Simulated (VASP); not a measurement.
## What a change does: band-structure calculation on Cu2O

System: Cu2O (6 atoms in the cell).
Method of the first run: DFT, PBE, plane waves, PAW (VASP 6.6.1).

The structure derives from a Materials Project entry. The geometry comes from this level: r2SCAN (a point of a series of strains). 

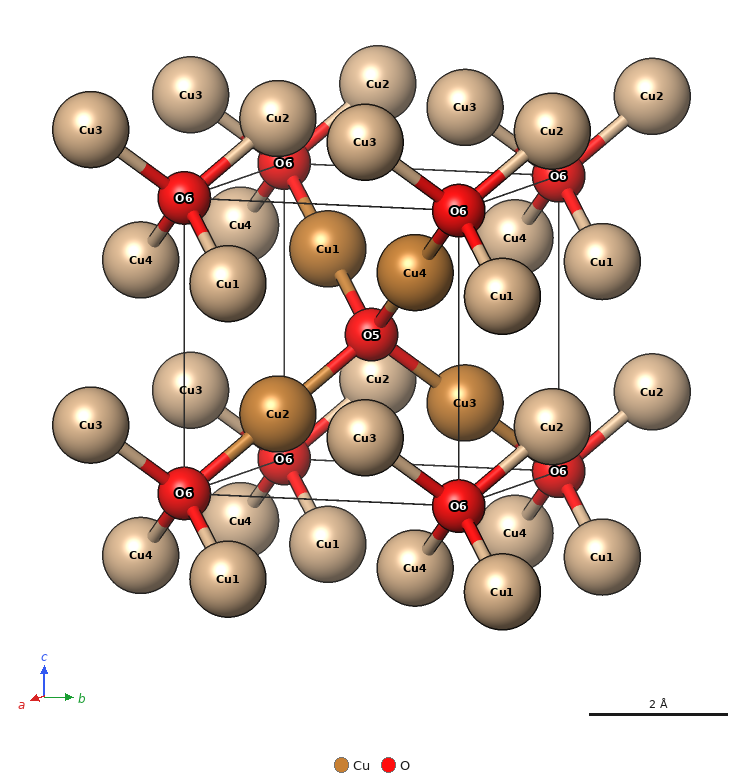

The input geometry (ball-and-stick view of the cell of the calculation, seen slightly off an axis; neighbours outside the cell are drawn fainter; atoms are numbered from 1 in the order of the input). An atom can appear more than once, as a periodic image. Near neighbours in the periodic cell (some may lie outside the picture): Cu has 2 O at 1.85 Å; O has 4 Cu at 1.85 Å.

**INCAR, the first run**
```
ENCUT = 520.000000
SIGMA = 0.020000
EDIFF = 1.00e-07
GGA = PE
PREC = Accurate
IBRION = -1
ISIF = 2
ISMEAR = -1
NBANDS = 37
NELM = 120
NSW = 0
LASPH = .TRUE.
LCHARG = .TRUE.
LELF = .TRUE.
LWAVE = .FALSE.
LREAL = .FALSE.
```

**KPOINTS, the first run**
```
KPOINTS created by Atomic Simulation Environment
0
Gamma
6 6 6
0 0 0
```

**KPOINTS_OPT, the first run**
```
special points
4
Reciprocal
0.0000000000 0.0000000000 0.0000000000 1
0.0000000000 0.5000000000 0.0000000000 1
0.5000000000 0.5000000000 0.0000000000 1
0.5000000000 0.5000000000 0.5000000000 1
```

**POSCAR, the first run**
```
Cu O
 1.0000000000000000
     4.2460802981999999    0.0000000000000000    0.0000000000000000
     0.0000000000000000    4.2460802981999999    0.0000000000000000
     0.0000000000000000    0.0000000000000000    4.3310019040999999
 Cu  O
   4   2
Cartesian
  1.0615200745500000  1.0615200745500000  3.2482514280749992
  3.1845602236500001  1.0615200745500000  1.0827504760249997
  1.0615200745500000  3.1845602236500001  1.0827504760249997
  3.1845602236500001  3.1845602236500001  3.2482514280749992
  2.1230401490999999  2.1230401490999999  2.1655009520499995
  0.0000000000000000  0.0000000000000000  0.0000000000000000
```

Launched with:
```bash
mpirun -np 1 vasp_std
```

Hardware: 1 CPU thread, shared host.

**OSZICAR and lines of OUTCAR (the first run)**
```
N       E                     dE             d eps       ncg     rms          rms(c)
DAV:   1     0.542295768320E+03    0.54230E+03   -0.25142E+04  2960   0.239E+03
DAV:   2     0.611257034472E+02   -0.48117E+03   -0.45853E+03  2965   0.451E+02
DAV:   3    -0.277741119355E+02   -0.88900E+02   -0.84507E+02  3768   0.213E+02
DAV:   4    -0.333146007882E+02   -0.55405E+01   -0.54562E+01  4286   0.606E+01
DAV:   5    -0.333718373245E+02   -0.57237E-01   -0.57210E-01  3920   0.739E+00    0.185E+01
DAV:   6    -0.304779755623E+02    0.28939E+01   -0.52492E+01  3925   0.133E+02    0.124E+01
DAV:   7    -0.272122791316E+02    0.32657E+01   -0.13600E+01  3878   0.868E+01    0.314E+00
[...]
DAV:   2     0.523453397669E+04   -0.18119E+04      296
DAV:   3     0.491870680506E+04   -0.31583E+03      395
DAV:   4     0.489719780051E+04   -0.21509E+02      387
DAV:   5     0.489684501150E+04   -0.35279E+00      390
DAV:   6     0.489683579086E+04   -0.92206E-02      403
DAV:   7     0.489683536494E+04   -0.42592E-03      387
DAV:   8     0.489683534001E+04   -0.24934E-04      347
DAV:   9     0.489683533841E+04   -0.16017E-05      291
DAV:  10     0.489683533830E+04   -0.10564E-06      225
DAV:  11     0.489683533829E+04   -0.83910E-08      225
[... from OUTCAR:]
   NELECT =      56.0000    total number of electrons
 E-fermi :   4.9370
  free  energy   TOTEN  =       -27.2699032778 eV
  energy  without entropy=      -27.2699032481  energy(sigma->0) =      -27.26990326
```

The input of the second run differs as follows (lines with − go, lines with + come):
```diff
-     0.0000000000000000    0.0000000000000000    4.3310019040999999
+     0.0000000000000000    0.0000000000000000    4.2036194951999999
-  1.0615200745500000  1.0615200745500000  3.2482514280749992
-  3.1845602236500001  1.0615200745500000  1.0827504760249997
-  1.0615200745500000  3.1845602236500001  1.0827504760249997
-  3.1845602236500001  3.1845602236500001  3.2482514280749992
-  2.1230401490999999  2.1230401490999999  2.1655009520499995
+  1.0615200745500000  1.0615200745500000  3.1527146213999999
+  3.1845602236500006  1.0615200745500000  1.0509048738000000
+  1.0615200745500000  3.1845602236500006  1.0509048738000000
+  3.1845602236500006  3.1845602236500006  3.1527146213999999
+  2.1230401490999999  2.1230401490999999  2.1018097475999999
```

Predict how the results change.

With the same functional and potentials, the second run lies 11.5 meV per atom higher. The gap on the mesh goes from 0.50 to 0.57 eV. The pressure goes from 2.75 to 6.73 GPa. The volume per atom goes from 13.01 to 12.63 Å³. The number of SCF iterations is the same.

**OSZICAR and lines of OUTCAR (the second run)**
```
N       E                     dE             d eps       ncg     rms          rms(c)
DAV:   1     0.543213532213E+03    0.54321E+03   -0.24904E+04  2976   0.240E+03
DAV:   2     0.608047320987E+02   -0.48241E+03   -0.45786E+03  2985   0.453E+02
DAV:   3    -0.279122213063E+02   -0.88717E+02   -0.84412E+02  3713   0.216E+02
DAV:   4    -0.333152647469E+02   -0.54030E+01   -0.53235E+01  4208   0.607E+01
DAV:   5    -0.333742640513E+02   -0.58999E-01   -0.58974E-01  3981   0.744E+00    0.186E+01
DAV:   6    -0.303141017397E+02    0.30602E+01   -0.51913E+01  3956   0.134E+02    0.122E+01
DAV:   7    -0.271518760857E+02    0.31622E+01   -0.13583E+01  3878   0.861E+01    0.312E+00
[...]
DAV:   1     0.677924386776E+04   -0.26787E+04      296
DAV:   2     0.490715727375E+04   -0.18721E+04      296
DAV:   3     0.457734720214E+04   -0.32981E+03      337
DAV:   4     0.455298330389E+04   -0.24364E+02      403
DAV:   5     0.455265486897E+04   -0.32843E+00      379
DAV:   6     0.455264861286E+04   -0.62561E-02      395
DAV:   7     0.455264845918E+04   -0.15368E-03      387
DAV:   8     0.455264845541E+04   -0.37701E-05      379
DAV:   9     0.455264845521E+04   -0.20410E-06      270
DAV:  10     0.455264845520E+04   -0.10096E-07      209
[... from OUTCAR:]
   NELECT =      56.0000    total number of electrons
 E-fermi :   5.3073
  free  energy   TOTEN  =       -27.2010281119 eV
  energy  without entropy=      -27.2010281066  energy(sigma->0) =      -27.20102811
```

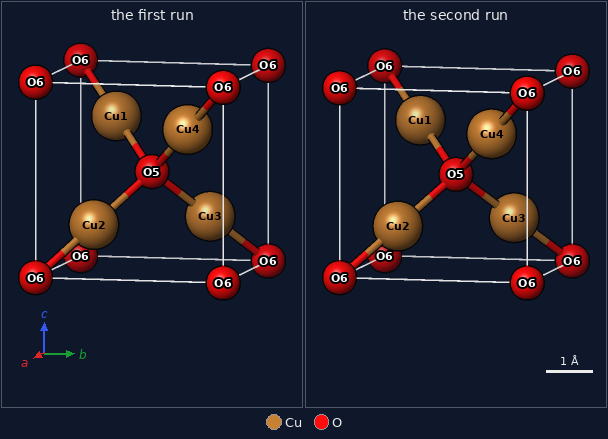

The two input geometries at one scale (ball-and-stick view of the cell of the calculation, seen slightly off an axis). The atoms keep their places relative to the cell (all moves are under 0.005 Å). Cell: a = b stay at 4.246 Å, c 4.331 → 4.204 Å (−2.9 %). Volume −2.9 %. Among the contacts that change: Cu1–O5 1.851 → 1.832 Å.

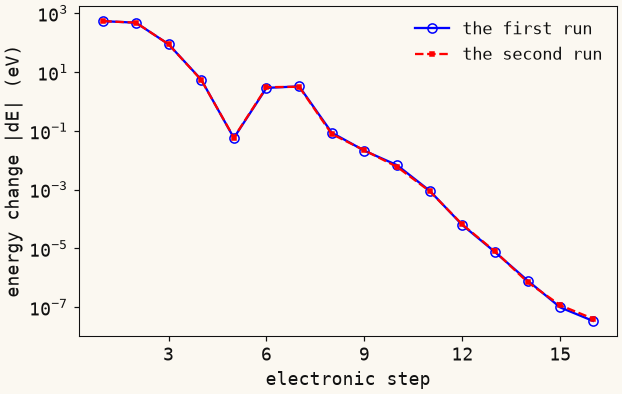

Convergence of the two runs: energy change |dE| against the electronic step. The first run takes 16 steps in all, and the second run takes 16.

**The two runs side by side**

```tsv
quantity	the first run	the second run
outcome	converged	converged
free energy per atom (eV)	−4.5450	−4.5335
gap on the mesh (eV)	0.50	0.57
pressure (GPa)	2.75	6.73
volume per atom (Å³)	13.01	12.63
largest force (eV/Å)	0.000	0.000
SCF iterations	16	16
irreducible k-points	40	40
```

For the second run: The cell is under a pressure of 6.7 GPa at this level, so it is not at its volume of zero pressure.

Run times: of two timed runs behind this (PBE single point; inputs of 6 atoms), the shorter took 75 s of wall time and the longer 1.7 min, on one MPI rank of Intel Xeon Platinum 8488C. The machines were shared with other jobs, which can slow a run.
